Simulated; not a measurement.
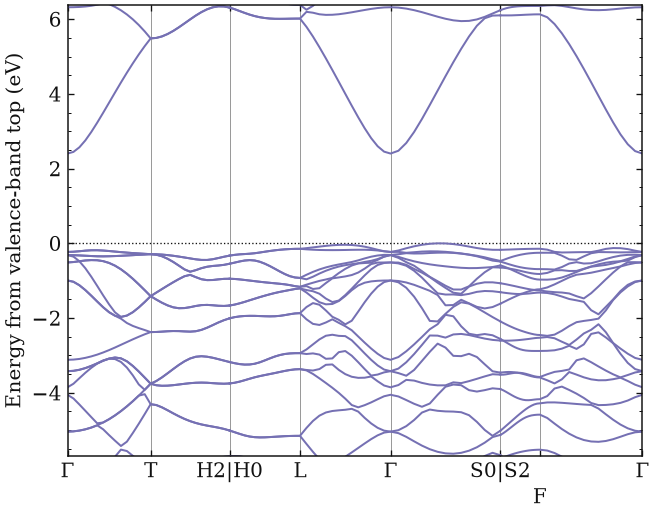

Describe the figure.

Band structure of Ga$_{2}$O$_{3}$, space group R-3c (No. 167), 10 atoms in the cell. Level of theory: DFT PBE, scalar-relativistic, plane waves, PAW, no spin polarisation, 6×6×6 k mesh, 420 eV cutoff. Energies are counted from the top of the valence band.

The bands leave a gap. The gap along this path is 2.40 eV and indirect, from the valence-band top between Γ and S0 to the conduction-band bottom at Γ; the smallest direct gap is 2.63 eV, at Γ. The top valence band spans 0.4 eV and the lowest conduction band 3.9 eV. The direct gaps are 5.78 eV at T, 6.16 eV at L and 6.27 eV at F.

Time and hardware: the PBE single point behind this took 3.1 min (wall time) on one thread of Intel Xeon Platinum 8259CL (Skylake/Cascade Lake). Shared host; development build.
